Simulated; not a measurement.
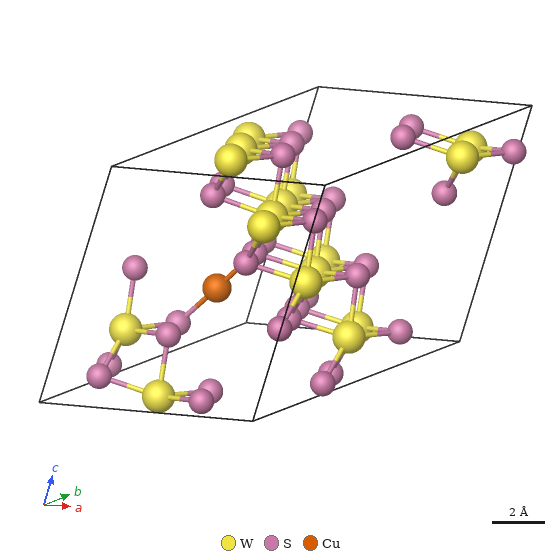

Ball-and-stick representation of a periodic structure, projected from a general direction. Atoms at the boundary of the supercell (the box) are drawn once for each face, edge or corner they touch. The host is WS2, in a cell of 39 sites, and the cell carries a charge of +1.

### Which defect is modelled here, and what are its neighbours?

An interstitial copper atom. It is bonded to two S in a linear arrangement at about 2.3 Å. Some metal-metal contacts may not be counted.

Method used: DFT PBE, scalar-relativistic, plane waves, PAW. It ran with a cutoff energy of 420 eV, 2×2×2 k-mesh, Gaussian smearing of 0.01 eV, collinear spins.

### Does the defect leave unpaired spin?

No net moment in this solution.

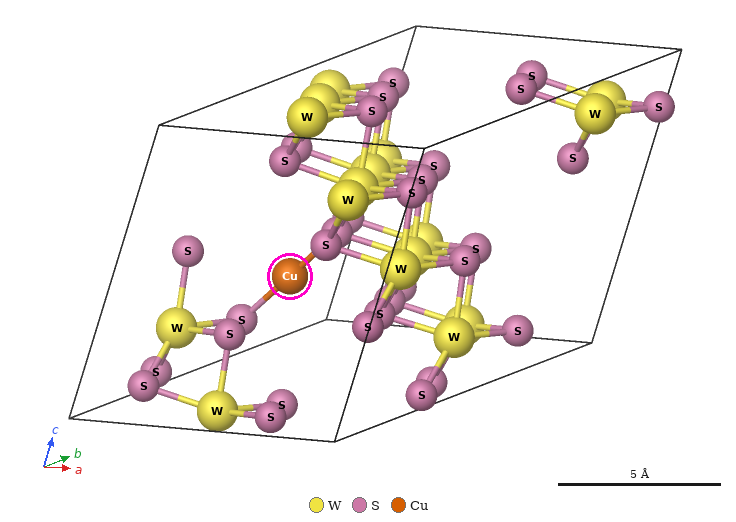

The same cell with a ring at the defect's site.

The atoms were relaxed in the host's cell with the program, DFT PBE, scalar-relativistic, plane waves, PAW.

Cost: the PBE relaxation behind this (40 atoms in its input) took 1.9 min (wall time) on 4 threads of virtual AMD Turin (Zen 5), with a peak memory of 3.9 GiB. The machine was shared, and the program was a development build.
